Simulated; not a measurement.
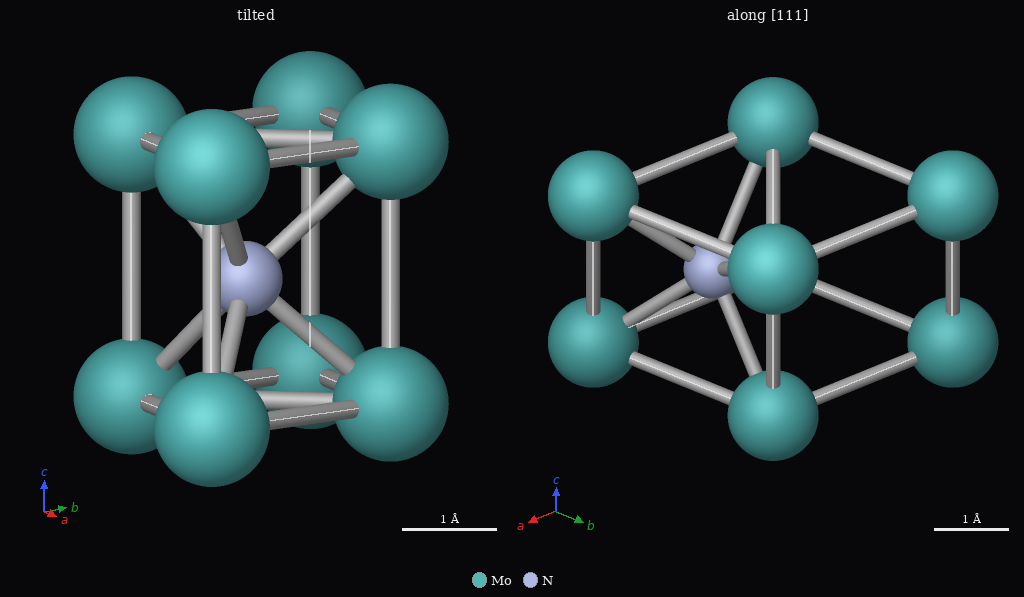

The crystal in a ball-and-stick representation, seen slightly off an axis and along [111]. The wireframe shows the conventional unit cell. Cell: a = 2.830 Å, b = 2.830 Å, c = 2.818 Å, α = 90.00°, β = 90.00°, γ = 120.00°.

Notes on the structure:

The solid is MoN. The lattice is primitive hexagonal and the space group P-6m2 (No. 187). Among the common structure types it is tungsten carbide (WC) type. One cell contains 1 Mo, 1 N, 2 atoms in all. Coordination numbers (contacts within bonding distance): Mo 14 and N 6.

The structure comes from a structure listed in the Materials Project. It was relaxed at fixed volume with DFT r2SCAN, scalar-relativistic, plane waves, PAW.

At this level of theory the cell isn't at rest (compressed, at 12 GPa), so its distances can differ from those at equilibrium, the more so the softer the solid.

Time and hardware: the r2SCAN fixed-volume relaxation behind this (2 atoms in its input) took 51 s (wall time) on one thread of Intel Xeon Platinum 8488C (Sapphire Rapids). The host was shared, and the program was a development build.
